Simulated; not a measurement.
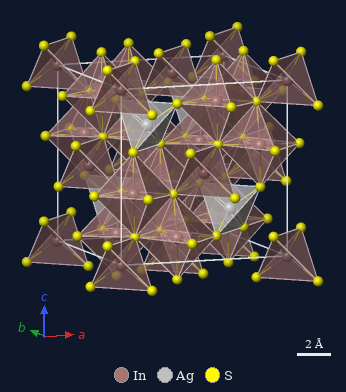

Solid In5AgS8 (set up in F-43m), before the relaxation. The picture is a polyhedral view of the conventional cell (4 times the calculation's cell), seen slightly off an axis. Lengths and directions refer to the drawn axes.

The calculation used DFT PBE, scalar-relativistic, plane waves, PAW.

Input file:
```yaml
crystal:
  lattice:
    - [0.0, 5.44201899, 5.44201899]
    - [5.44201899, 0.0, 5.44201899]
    - [5.44201899, 5.44201899, 0.0]
  atoms:
    - { symbol: In, position: [0.0, 0.0, 0.0] }
    - { symbol: In, position: [0.61904442, 0.14286669, 0.61904442] }
    - { symbol: In, position: [0.61904442, 0.61904442, 0.14286669] }
    - { symbol: In, position: [0.14286669, 0.61904442, 0.61904442] }
    - { symbol: In, position: [0.61904442, 0.61904442, 0.61904442] }
    - { symbol: Ag, position: [0.25, 0.25, 0.25] }
    - { symbol: S, position: [0.38230962, 0.38230962, 0.38230962] }
    - { symbol: S, position: [0.85307115, 0.38230962, 0.38230962] }
    - { symbol: S, position: [0.38230962, 0.38230962, 0.85307115] }
    - { symbol: S, position: [0.38230962, 0.85307115, 0.38230962] }
    - { symbol: S, position: [0.86611462, 0.40165615, 0.86611462] }
    - { symbol: S, position: [0.40165615, 0.86611462, 0.86611462] }
    - { symbol: S, position: [0.86611462, 0.86611462, 0.40165615] }
    - { symbol: S, position: [0.86611462, 0.86611462, 0.86611462] }
basis:
  ecutwfc: 420
kpoints:
  mp_grid: { grid: [6, 6, 6] }
hamiltonian:
  xc: pbe
scf:
  occupations: { method: gaussian, width: 0.1 }
output:
  forces: true
  stress: true
  eigenvalues: true
  write_density: true
  write_potential: true
  elf: true
  volumetric_format: npy
relax:
  adjacent_minimum: "off"
  f_tol: 0.01
  max_steps: 80
  cell: { stress_tol: 0.05 }
```

Launched with:
```bash
dft run input.yaml --threads 1 --pin off --max-ram 2560MiB --backend cpu --events-out ev --progress --plain --runs-dir out
```

Question: What does the optimiser find from here?

Answer: The largest moves relative to the cell, 0.008 Å, are those of S11, S12, S13 and S14. S14 goes along [−1 1 −1]. Largest moves by element: S 0.008 Å, In 0.002 Å. Ag stays in place. The drawn cell changes as follows: a = b = c 10.884 → 10.985 Å (+0.9 %); the volume changes by +2.8 %. Near-neighbour distances that change, for instance: In1–S11 2.524 → 2.555 Å, Ag6–S10 2.494 → 2.517 Å, In2–S12 2.699 → 2.721 Å, In2–S7 2.577 → 2.599 Å. The space group stays F-43m (No. 216). The energy falls by 3.9 meV per atom in 3 accepted moves (4 points after the start). Largest force component: 0.08 eV/Å at the start, 0.005 eV/Å at the end. Pressure: 1.96 GPa at the start and 0.01 GPa at the end. The SCF was repeated once at an unchanged geometry on a basis and grid sized afresh for the cell, which shifted the energy by 0.1 meV per atom at most.

Step by step:

```
step  E − E(0), meV/atom  largest force component, eV/Å  pressure, GPa  volume, Å³/atom                      note
   0                0.00                         0.0801           1.96           23.024                          
   1               -2.80                         0.1077          -0.71           23.904                          
   2               -3.70                         0.0270          -0.08           23.708                          
   3               -3.77                         0.0050           0.01           23.672                          
   4               -3.91                         0.0050           0.01           23.672  same geometry, new basis
```

After the run, drawn alike:

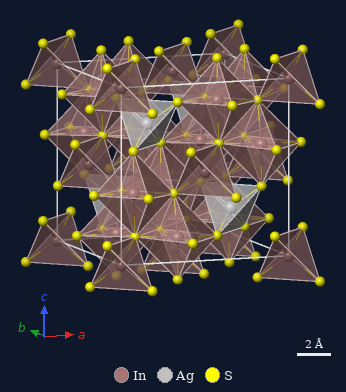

The PBE cell relaxation behind this (14 atoms in its input) took 1.8 min of wall time on one thread of Intel Xeon Platinum 8559C (Emerald Rapids), with a peak memory of 0.78 GiB. The host was shared, so the time is rough. The program was a development build.
